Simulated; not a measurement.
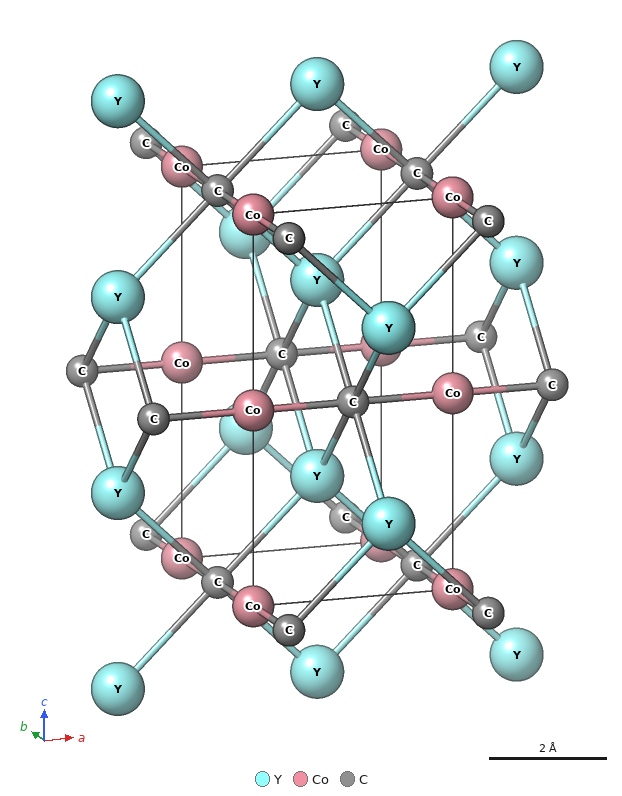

This ball-and-stick model is shown slightly off an axis. The box is the conventional unit cell; atoms on or close to its faces, edges and corners are drawn wherever they repeat. Every bond is drawn to its end, so some atoms lie outside the box. Cell: a = 3.627 Å, b = 3.627 Å, c = 6.915 Å, α = 90.00°, β = 90.00°, γ = 90.00°.

Describe the crystal.

Chemical formula YCoC. It is primitive tetragonal, space group P4_2/mmc (No. 131). Content of the cell: 2 Y, 2 Co, 2 C (Z = 2). Around each Y lie four C in a distorted tetrahedral arrangement at about 2.5 Å. About every Co there are two C in a linear arrangement at about 1.8 Å. About every C there are four Y and two Co in a distorted octahedral arrangement (about 2.5 Å to Y, 1.8 Å to Co). The bonds build a three-dimensional framework.

The starting point was a structure listed in the Materials Project. Earlier steps of the study may have refined or changed the cell and positions. It went into a calculation with the program.

Timing: the r2SCAN single point behind this (6 atoms in its input) took 2.6 min of wall time on one thread of Arm Neoverse V2, with a peak memory of 0.89 GiB. The host was shared with other jobs. The program was a development build.
